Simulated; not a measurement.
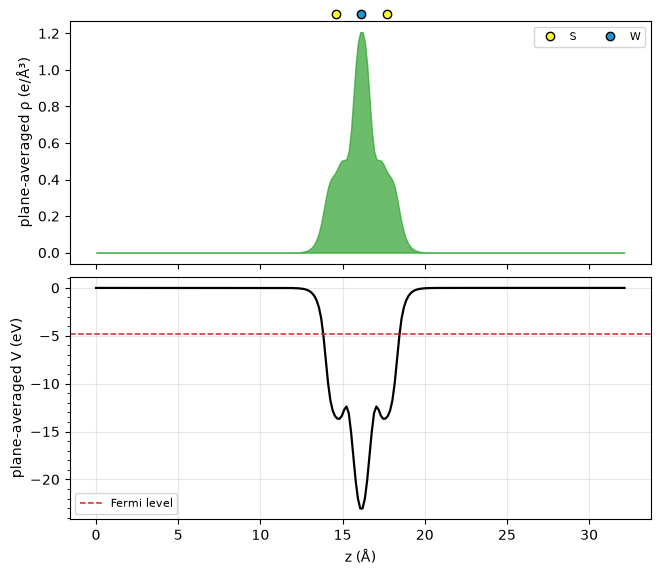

The picture shows: WS2 (slab). Plane average of the electrostatic potential energy of an electron and of the valence charge density (pseudo) across the slab. Circles mark the heights of the atoms.

Changed on purpose from its base cell (strain along x +0.020, atoms relaxed).

Computed with DFT PBE+D3(BJ), scalar-relativistic, plane waves, PAW.

The density is the valence pseudo-density of a PAW calculation; it isn't the true density close to the nuclei.

How far above the Fermi level of the calculation is the vacuum level?

4.8 eV. The slab has a gap, so where the Fermi level lies in it, or at its edge, is a convention, and this isn't a work function in the metallic sense.

How thick is the slab, and how wide the vacuum?

The outermost nuclei are 3.1 Å apart, in 3 atomic planes; the rest of the cell's height, 29.2 Å, is vacuum.

The PBE+D3(BJ) relaxation behind this (3 atoms in its input) took 63 s on one thread of AMD EPYC 7R43 (Zen 3), with a peak memory of 0.61 GiB. The host was shared, and the program was a development build.
